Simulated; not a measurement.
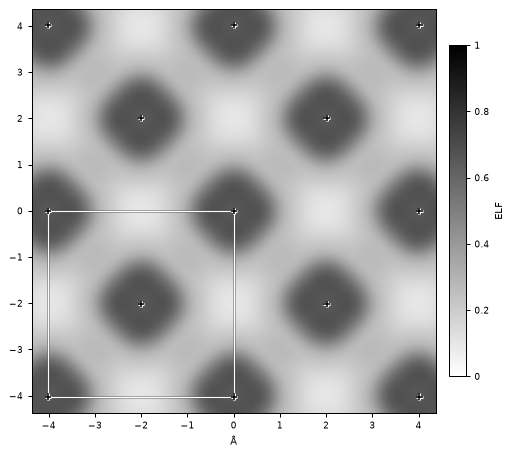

The electron localisation function on a plane through atoms (crosses mark nuclei in the plane).

The calculation used DFT r2SCAN, scalar-relativistic, plane waves, PAW.

Candidates:
A. Pt, a = 4.02 Å, b = 4.02 Å, c = 4.02 Å, α = 90.00°, β = 90.00°, γ = 90.00°. Space group Fm-3m; changed on purpose from its base cell (equal strain along all axes, cell held, atoms relaxed: +2.0 %); computed pressure about −14 GPa in this cell.
B. TiO, a = 4.06 Å, b = 4.06 Å, c = 4.06 Å, α = 90.00°, β = 90.00°, γ = 90.00°. Space group Pm-3m; a cell that goes back to a database of computed crystals (as listed there, or changed since), not necessarily the ambient phase; spin-polarised.

**Which system is this?**

Candidate A: Pt on the (001) plane of the conventional cell, which holds Pt. Pt–Pt (2.84 Å): the ELF is about 0.25 at the midpoint: no localised pair shows between them.

Wall-clock times: r2SCAN single point (2 atoms), 31 s on one thread of AMD EPYC 7R43 (Zen 3); r2SCAN cell relaxation (6 atoms), 3.3 min on one thread of Arm Neoverse V2. This isn't a like-for-like benchmark. The hosts were shared, so the times are rough. The program was a development build.
